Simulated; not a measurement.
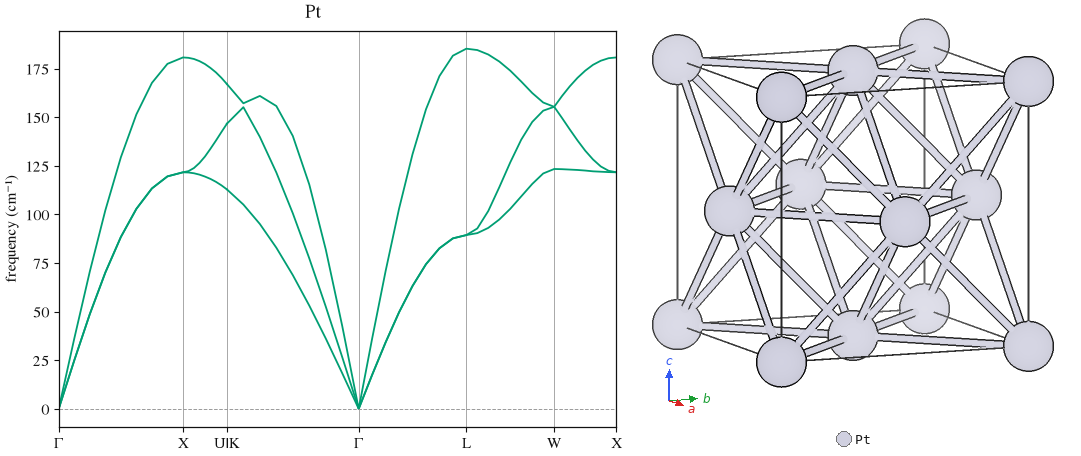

The figure shows the phonon dispersion along Γ–X–U|K–Γ–L–W–X for Pt, space group Fm-3m (No. 225). Imaginary frequencies are drawn as negative. The conventional cell is drawn beside the plot.

Starting cell:
```yaml
crystal:
  lattice:
    - [0.00000, 1.97389, 1.97389]
    - [1.97389, 0.00000, 1.97389]
    - [1.97389, 1.97389, 0.00000]
  atoms:
    - { symbol: Pt, position: [0.00000, 0.00000, 0.00000] }
```

Computed with an electronic-structure code: harmonic phonon frequencies at points of high symmetry, interpolated from the force constants of a q mesh with the long-range term in polar insulators, imaginary frequencies are negative; plane waves with PAW datasets, Γ-centred k mesh. Level: PBEsol, no spin polarisation.

wave cutoff 420 eV; k mesh 20×20×20; occupations Fermi–Dirac; smearing width 0.15 eV; volume relative to the relaxed cell 1.02; phonon method linear response; q mesh 2×2×2.

This calculation gives: highest frequency on the path 185.3 cm⁻¹ and lowest frequency at U 112.9 cm⁻¹.

Now the cell is compressed by 2.0 % in volume, to 15.08 Å³/atom. What happens?

The highest frequency on the path rises from 185.3 to 195.7 cm⁻¹ (+5.6 %) and the lowest frequency at U rises from 112.9 to 118.7 cm⁻¹ (+5.1 %). The shift of the highest frequency on the path amounts to a Grüneisen parameter of 2.76.

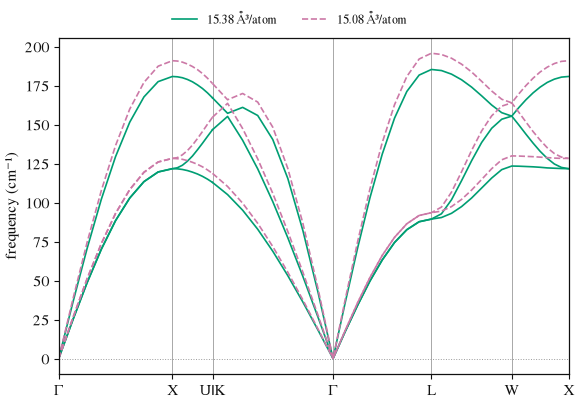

The two results together.

For both, limits of the calculation: metal sensitive to the k mesh.

Timing: of two timed runs behind this (PBEsol phonon), the shorter took 67 s of wall time and the longer 78 s, on one thread of Intel Xeon Platinum 8488C (Sapphire Rapids). Launch command: `dft run input.yaml --threads 1 --pin off --max-ram 3072MiB --backend cpu --events-out ev --progress --plain --runs-dir out`. The hosts were shared with other jobs. The program was a development build.
